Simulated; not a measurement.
The coordinates of a crystal:

```cif
data_structure
_symmetry_space_group_name_H-M 'F m -3 m'
_symmetry_Int_Tables_number 225
_cell_length_a 3.8392
_cell_length_b 3.8392
_cell_length_c 3.8392
_cell_angle_alpha 90.000
_cell_angle_beta 90.000
_cell_angle_gamma 90.000
_cell_volume 56.59
loop_
_atom_site_label
_atom_site_type_symbol
_atom_site_symmetry_multiplicity
_atom_site_Wyckoff_symbol
_atom_site_fract_x
_atom_site_fract_y
_atom_site_fract_z
_atom_site_occupancy
Al1 Al 4 a 0.00000 0.00000 0.00000 1
```

Q: What crystal do these data define?

A: The element is aluminium. The atoms follow space group Fm-3m (No. 225); the Bravais lattice is face-centred cubic. Type of structure: face-centred cubic (Cu type). The cell holds four atoms. Al sits among twelve Al in a cuboctahedral arrangement at 2.71 Å. The bonds build a three-dimensional framework.

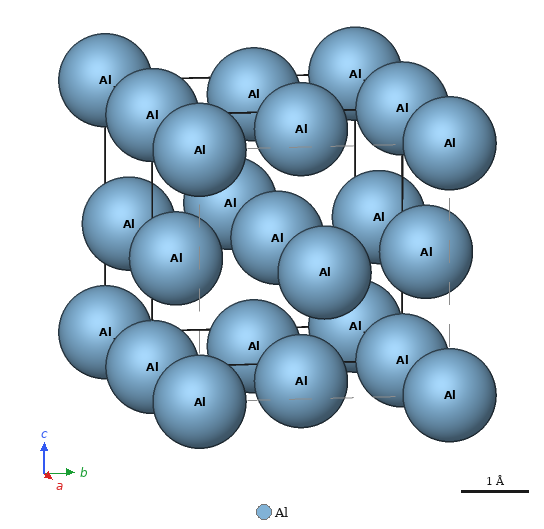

The figure gives a spheres-only picture of the atoms, viewed slightly off an axis. Solid lines give the conventional unit cell, repeated here 2×1×1 times.

Starting structure: a structure as deposited in the Crystallography Open Database. The cell was then strained or its atoms displaced on purpose. It was run through an electronic-structure code as a DFT input.

At this level of theory the cell isn't at rest (compressed, at 15 GPa), so its distances can differ from those at equilibrium, the more so the softer the solid.

Timing: the PBEsol elastic-constant run behind this took 54 s (wall time) on one thread of Intel Xeon Platinum 8175M (Skylake/Cascade Lake), with a peak memory of 0.49 GiB. Launch command: `dft run input.yaml --threads 1 --pin off --max-ram 3072MiB --backend cpu --events-out ev --progress --plain --runs-dir out`. The host was shared, so the time is rough. The program was a development build.
